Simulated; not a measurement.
Take the following structure.

```yaml
crystal:
  lattice:
    - [3.15433, 0.00000, 0.00000]
    - [0.00000, 3.15433, 0.00000]
    - [0.00000, 0.00000, 3.15433]
  atoms:
    - { symbol: W, position: [0.00000, 0.00000, 0.00000] }
    - { symbol: W, position: [0.50000, 0.50000, 0.50000] }
```

**Describe the structure that this file defines.**

The element is tungsten. Space group: Im-3m (No. 229). Lattice: body-centred cubic. In terms of structure types, this is body-centred cubic (W type). The cell holds two atoms. The coordination shell of W holds eight W in a cubic arrangement at 2.73 Å. Some metal-metal contacts may not be counted. The bonds build a three-dimensional framework.

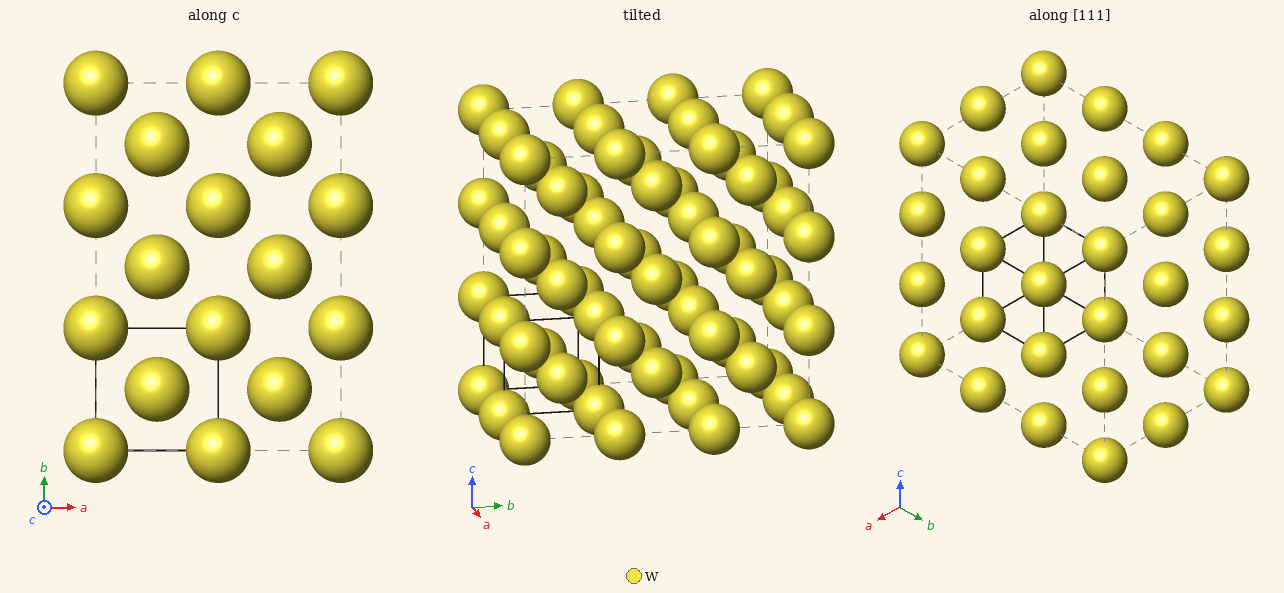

Shown here is a spheres-only view of the crystal, taken along the c axis, slightly off an axis and along [111]. 2×3×3 cells are drawn; the solid outline is the conventional unit cell. Colours: tungsten yellow.

Starting structure: a structure listed in the Materials Project. Earlier steps of the study may have refined or changed the cell and positions. A calculation with the program used it as input.

Timing: a run of the PBEsol single point behind this (2 atoms in its input) took 4.2 s (wall time) on one thread of AMD EPYC 7R43 (Zen 3), with a peak memory of 0.41 GiB. Launch command: `dft run input.yaml --threads 1 --pin off --max-ram 2560MiB --backend cpu --events-out ev --progress --plain --runs-dir out`. The host was shared with other jobs. The program was a development build.
